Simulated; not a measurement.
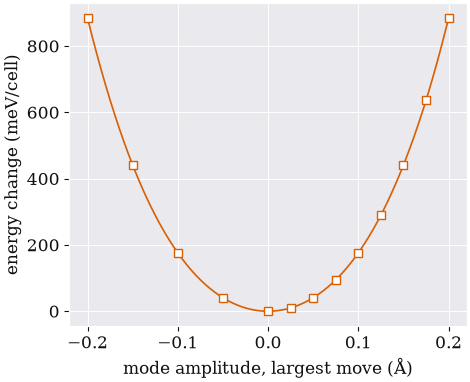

Figure. Energy change against mode amplitude for Pt, space group Im-3m (No. 229).

The points at mode amplitude −0.15, −0.05, 0.1 and 0.2 follow from computed ones by symmetry.

The energy rises on both sides of the starting structure, which is therefore a minimum along this path. The energy change is 884.6 meV/cell at mode amplitude −0.200 Å and 884.6 meV/cell at 0.200 Å; the lowest computed point is at mode amplitude 0.000 Å (0.0 meV/cell). The harmonic force constant k (E = k x²/2 near the start) is 31.5 eV/Å². The phonon wavenumber is 149 cm⁻¹.

Method: a normal mode of the cell frozen into a crystal at growing amplitude, by plane-wave density functional theory with PAW datasets, free energies less that of the undisturbed cell; scalar-relativistic. Level: PBEsol, no spin polarisation.

- wave cutoff: 420 eV
- k mesh: 20×20×20
- occupations: Gaussian
- smearing width: 0.15 eV
- k shift: (0, 0, 0) (mesh steps)
- start: relaxed

Structure:
```
CELL_PARAMETERS angstrom
0.00000 -3.12094 0.00000
-3.12094 0.00000 0.00000
0.00000 0.00000 -3.12094
ATOMIC_POSITIONS crystal
Pt 0.50000 0.50000 0.50000
Pt 0.00000 0.00000 0.00000
```

Displacement pattern for amplitude 1 (x, y, z for each atom, in the order of the cell):
```csv
atom,x,y,z
Pt1,0.58,0.58,0.58
Pt2,-0.58,-0.58,-0.58
```

Cost: 9 of the runs behind this (PBEsol single point; inputs of 2 atoms) took 6 to 20 s of wall time each (median 15 s), on 2 threads of Intel Xeon Platinum 8259CL (Skylake/Cascade Lake). Launch command: `dft run input.yaml --threads 2 --pin off --max-ram 5120MiB --backend cpu --events-out ev --progress --plain --runs-dir out`. The hosts were shared, and the program was a development build.
